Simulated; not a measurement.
```
CELL_PARAMETERS angstrom
3.94481 0.00000 0.00000
-1.97240 3.41630 0.00000
0.00000 0.00000 5.05585
ATOMIC_POSITIONS crystal
Si 0.33333 0.66667 0.75000
Si 0.66667 0.33333 0.25000
Ni 0.00000 0.00000 0.00000
Ni 0.00000 0.00000 0.50000
Ni 0.33333 0.66667 0.25000
Ni 0.66667 0.33333 0.75000
```

Space group P6₃/mmc; a structure taken from a database or generated by program, which may or may not match a known phase; changed on purpose from its base cell (volume × 1.03, shape and atoms relaxed); computed pressure about −6 GPa in this cell; computed without spin polarisation.

Theory: DFT PBE, scalar-relativistic, plane waves, PAW.

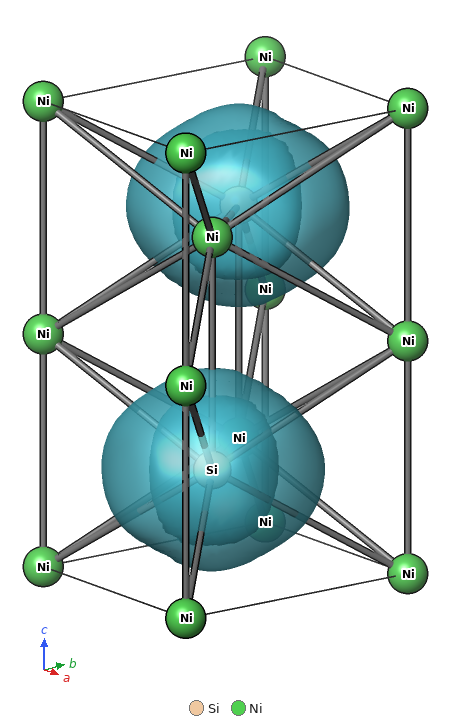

SiNi2. Isosurface of the ELF at 0.55 (cyan), seen slightly off an axis. Only the valence region is drawn (cores and ρ < 0.01 e/Å³ removed). Sticks mark near contacts.

Core electrons are frozen (PAW), and the valence fields are smoothed inside the atomic spheres.

**Where are the electrons localised?**

The surface consists of two regions wrapped around Si (the valence shell of each), counted in one cell of 6 atoms. Regions shared between cells count once. Along the contacts the grid gives the following. Si–Ni (2.28 Å): the ELF peaks at about 0.70 between the atoms. Ni–Ni (2.53 Å): the ELF is about 0.25 at the midpoint; no localised pair shows between them.

Time and hardware: the PBE fixed-volume relaxation behind this (6 atoms in its input) took 30 s (wall time) on one thread of AMD EPYC 9R45 (Zen 5), with a peak memory of 0.56 GiB. Command: `dft run input.yaml --threads 1 --pin off --max-ram 2560MiB --backend cpu --events-out ev --progress --plain --runs-dir out`. The host was shared with other jobs. The program was a development build.
